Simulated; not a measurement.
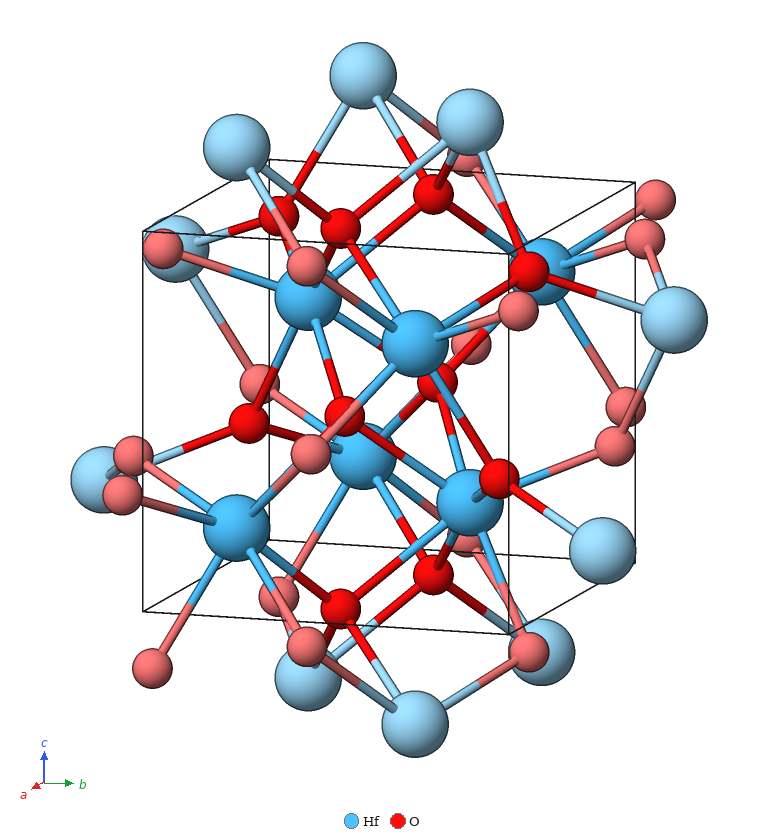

The crystal in a ball-and-stick representation, seen slightly off an axis. The frame is the conventional unit cell; atoms at its boundary are shown with their periodic copies. Bonded atoms from the next cells complete the picture, in fainter colours.

HfO$_{2}$, space group Pca2_1 (No. 29), a = 5.23 Å, b = 5.02 Å, c = 5.04 Å, α = 90.00°, β = 90.00°, γ = 90.00°.

Computational set-up: DFT, PBEsol, plane waves, PAW, a kinetic-energy cutoff of 420 eV, a 4×4×4 sampling of the Brillouin zone, no spin polarisation.

Question: Metal or not?

Answer: An insulator at this level, with a gap of 4.38 eV, indirect; the smallest direct gap is 4.57 eV.

Question: What is the optical dielectric constant?

Answer: ε∞ averages 5.1.

The structure was taken from a structure listed in the Materials Project. Earlier steps of the study, as a rule a relaxation of our own, may have changed the cell and positions, so they can lie some per cent off the listed ones. It went into a calculation with the program.

Timing: the PBEsol phonon run behind this needed 99 s of wall time on one NVIDIA H100 GPU, with 2 threads of AMD EPYC 7R13 (Zen 3). The host was shared, so the time is rough. The program was a development build.
